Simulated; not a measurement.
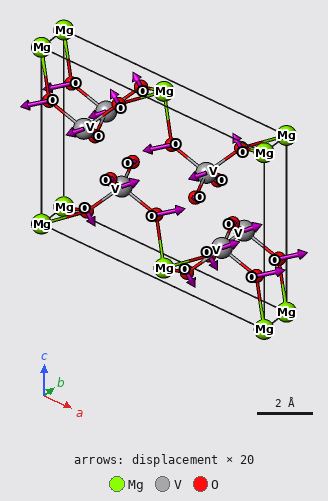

A relaxation of solid MgV2O6 (set up in C2/m). The starting structure is drawn; purple arrows show the displacements (the part carried along by the change of the cell is left out), 20 times their true length.

Style: ball-and-stick. Shown: the conventional cell (2 times the calculation's cell), slightly off an axis. Lengths and directions refer to the drawn axes.

Case: volume × 0.97, shape and atoms relaxed.

All numbers below come from DFT PBEsol, scalar-relativistic, plane waves, PAW.

Input
```yaml
crystal:
  lattice:
    - [4.591031622, -1.7124842679, -0.0403296176]
    - [4.591031622, 1.7124842679, -0.0403296176]
    - [-2.5246619558, 0.0, 6.1431708655]
  atoms:
    - { symbol: Mg, position: [0.0, 0.0, 0.0] }
    - { symbol: V, position: [0.8097663747, 0.8097663747, 0.3475976082] }
    - { symbol: V, position: [0.1902336253, 0.1902336253, 0.6524023918] }
    - { symbol: O, position: [0.9654479073, 0.9654479073, 0.2816576473] }
    - { symbol: O, position: [0.0345520927, 0.0345520927, 0.7183423527] }
    - { symbol: O, position: [0.6910086095, 0.6910086095, 0.5621122996] }
    - { symbol: O, position: [0.3089913905, 0.3089913905, 0.4378877004] }
    - { symbol: O, position: [0.6533862529, 0.6533862529, 0.1141390613] }
    - { symbol: O, position: [0.3466137471, 0.3466137471, 0.8858609387] }
basis:
  ecutwfc: 420
kpoints:
  mp_grid: { grid: [8, 8, 4] }
hamiltonian:
  xc: pbesol
scf:
  occupations: { method: gaussian, width: 0.02 }
output:
  forces: true
  stress: true
  eigenvalues: true
relax:
  adjacent_minimum: "off"
  f_tol: 0.01
  max_steps: 30
  cell: { stress_tol: 0.1, fix: [volume] }
```

Launched with:
```bash
dft run input.yaml --threads 2 --pin off --max-ram 5120MiB --backend cpu --events-out ev --progress --plain --runs-dir out
```

### What did the optimiser do to the structure, and how much energy did it gain?

The largest moves relative to the cell, 0.058 Å, are those of O4 and O5. O5 goes along [−1 0 −1]. Largest moves by element: O 0.058 Å, V 0.038 Å. Mg stays in place. The drawn cell changes at constant volume: a 9.182 → 9.198 Å (+0.2 %), b 3.425 → 3.462 Å (+1.1 %), c 6.642 → 6.609 Å (−0.5 %), β 112.8° → 113.8°. Among the contacts that change: V2–O4 1.650 → 1.673 Å, V2–O6 2.104 → 2.119 Å, Mg1–O8 2.159 → 2.174 Å, V2–O7 1.815 → 1.828 Å. The space group stays C2/m (No. 12). Over 9 accepted moves (11 points after the start) the energy falls by 40.6 meV per cell of the calculation. The largest force component goes from 0.63 to 0.0032 eV/Å. Pressure: 6.46 GPa at the start and 2.27 GPa at the end. The SCF was repeated twice at an unchanged geometry on a basis and grid sized afresh for the cell, which shifted the energy by 0.7 meV per cell of the calculation at most. Cost: 110 s on 2 threads of Intel(R) Xeon(R) Platinum 8259CL CPU @ 2.50GHz (Skylake/Cascade Lake), with other jobs on the host, peak memory 0.64 GiB.
